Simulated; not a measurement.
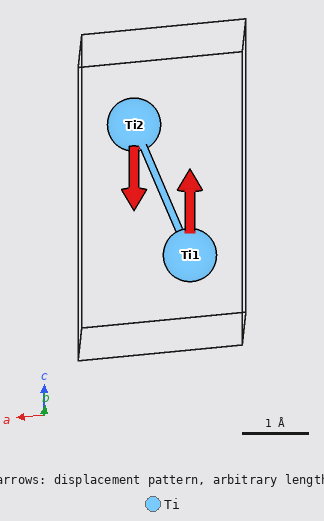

Lattice vibrations of crystalline Ti relaxed at 11 GPa, space group P6₃/mmc (No. 194), at the zone centre. The optical levels lie at 109 (×2), 245 cm⁻¹. One mode is drawn. The red arrows are the displacements of the atoms (eigenvector over the root of the mass), of arbitrary overall length and sign. The picture is a ball-and-stick view of the cell of the calculation, seen from a free direction.

These are results of DFT PBE, scalar-relativistic, plane waves, PAW, not measurements. Settings: plane-wave cutoff 420 eV; k-point mesh 18 × 18 × 10; occupations fermi dirac; smearing width 0.15 eV; target pressure 11 GPa; no spin polarisation.

The frequencies depend somewhat on the k-mesh and the smearing.

> To which level does it belong?

The level at 245 cm⁻¹. This is the B₁g mode, the highest optical level, silent by symmetry (neither infrared- nor Raman-active). All motion is along c; atoms of one kind move against one another, with no net shift of their sublattice.

Run time: the PBE phonon run behind this took 65 s (wall time) on one thread of Intel Xeon Platinum 8375C (Ice Lake), with a peak memory of 1.3 GiB. The command was `dft run input.yaml --threads 1 --pin off --max-ram 3072MiB --backend cpu --events-out ev --progress --plain --runs-dir out`. The host was shared, and the program was a development build.
